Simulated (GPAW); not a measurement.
Input of the run:

run.py:
```python
import numpy as np
from ase.dft.bandgap import bandgap
from ase.io import read, write
from ase.units import GPa
from gpaw import GPAW, PW, setup_paths
from gpaw.spinorbit import soc_eigenstates

setup_paths.insert(0, '.')

atoms = read('POSCAR')

calc = GPAW(mode=PW(600),
            xc='BLYP',
            kpts={'size': (6, 6, 3), 'gamma': True},
            occupations={'name': 'fermi-dirac', 'width': 0.05},
            nbands=24,
            convergence={'density': 1e-05, 'energy': 1e-05},
            eigensolver='davidson',
            maxiter=150,
            txt='gpaw.txt')
atoms.calc = calc
energy = atoms.get_potential_energy()
forces = atoms.get_forces()
stress = atoms.get_stress()
calc.write('gs.gpw')
write('result.traj', atoms)
print(f'Energy: {energy:.6f} eV')
print('Forces (eV/A):')
print(forces.round(4))
print('Stress (GPa):', (stress / GPa).round(3))
print('Fermi level:', round(calc.get_fermi_level(), 4), 'eV')
print(f'Gap: {bandgap(calc)[0]:.4f} eV, direct: {bandgap(calc, direct=True)[0]:.4f} eV')

path = atoms.cell.bandpath('GMKGALHA,LM,KH', npoints=80, eps=1e-4)
bs_calc = calc.fixed_density(kpts=path, symmetry='off', nbands=38,
                             convergence={'bands': 'CBM+6.0', 'eigenstates': 1e-6}, txt='bands.txt')
bs = bs_calc.band_structure()
bs.write('bs.json')
print(f'Gap on the path: {bandgap(bs_calc)[0]:.4f} eV')

soc = soc_eigenstates(bs_calc, theta=0, phi=0)
np.savetxt('soc_bands.dat', soc.eigenvalues(), fmt='%.4f')
mesh = soc_eigenstates('gs.gpw', theta=0, phi=0)
np.savetxt('soc_mesh.dat', mesh.eigenvalues(), fmt='%.4f')
print('Fermi level with spin-orbit coupling:', round(mesh.fermi_level, 4), 'eV')
```

POSCAR:
```
HfS2
1.0
    3.6396641800      0.0000000000      0.0000000000
   -1.8198320900      3.1520416411      0.0000000000
    0.0000000000      0.0000000000      6.0555624700
Hf S
1 2
Direct
    0.0000000000      0.0000000000      0.0000000000
    0.3333333333      0.6666666667      0.2360479500
    0.6666666667      0.3333333333      0.7639520500
```

System: CdI2-type HfS₂, space group P-3m1, 3 atoms in the cell.

GPAW; BLYP, PAW data sets generated in the run's folder for this functional, spin-orbit coupling, no magnetisation, 6×6×3 k mesh, 600 eV cutoff, Fermi-Dirac smearing of 0.05 eV.

Predict the main features of the band structure. The path is Γ–M–K–Γ–A–L–H–A|L–M|K–H.

The bands leave a gap. The gap along this path is 1.16 eV and indirect, from the valence-band top at Γ to the conduction-band bottom at L; the smallest direct gap is 1.89 eV, at Γ. At A the top valence band lies only 0.09 eV lower. The top valence band spans 1.8 eV and the lowest conduction band 1.5 eV. The direct gaps are 4.45 eV at H, 1.89 eV at Γ and 2.50 eV at M.

Spin-orbit coupling was added after a scalar SCF, so levels and gaps hold it while energy, forces, pressure and moments don't. This program's spin-orbit splittings come out too wide for heavy elements. LDA, GGA and most meta-GGA functionals understate gaps. The cell is at 5 GPa in this functional. The cell is a database's computed one.

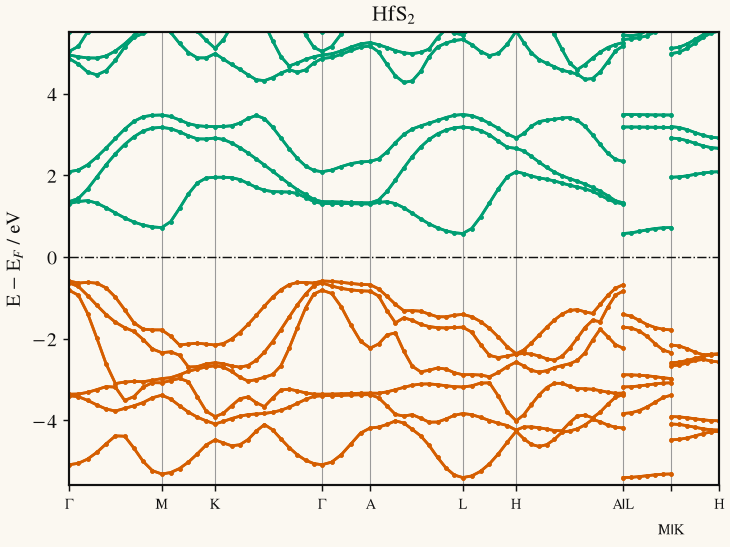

Band structure. Energies are counted from the Fermi level.

Run time: the BLYP band structure behind this (3 atoms in its input) took 52 s of wall time on one thread of AMD EPYC 9R14 (Zen 4). The host was shared with other jobs.
